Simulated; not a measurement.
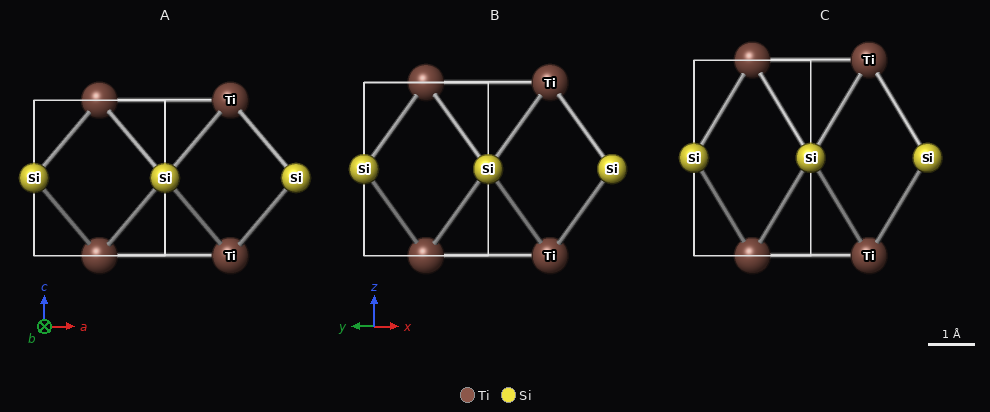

Frames of a one-coordinate scan of a crystal of TiSi (Cmmm). x, y and z are the Cartesian axes of the input. The picture is a ball-and-stick view of the cell of the calculation, repeated 2 × 2 × 1 with one cell outlined, seen along the b axis.

Computed with DFT r2SCAN, scalar-relativistic, plane waves, PAW. Settings: plane-wave cutoff 500 eV; k-point mesh 24 × 24 × 18; occupations gaussian; smearing width 0.15 eV; no spin polarisation. Energies (free energies at the smearing named) are counted from the relaxed crystal.

Which coordinate changes from frame to frame?

Answer. The ratio of the cell's length along z to its lengths across, counted as 1 for the reference, is changed at fixed volume (a c/a path), with the atoms kept at their fractional coordinates. In the frames the relative ratio is 0.85 (A), 1.00 (B), 1.20 (C). Their energies are 87.1 meV/atom, 0.0 meV/atom, 143.7 meV/atom.

Run times: 5 of the runs behind this (r2SCAN single point; inputs of 2 atoms) took 58 to 71 s of wall time each (median 65 s), on one thread of Arm Neoverse V2. The hosts were shared, and the program was a development build.
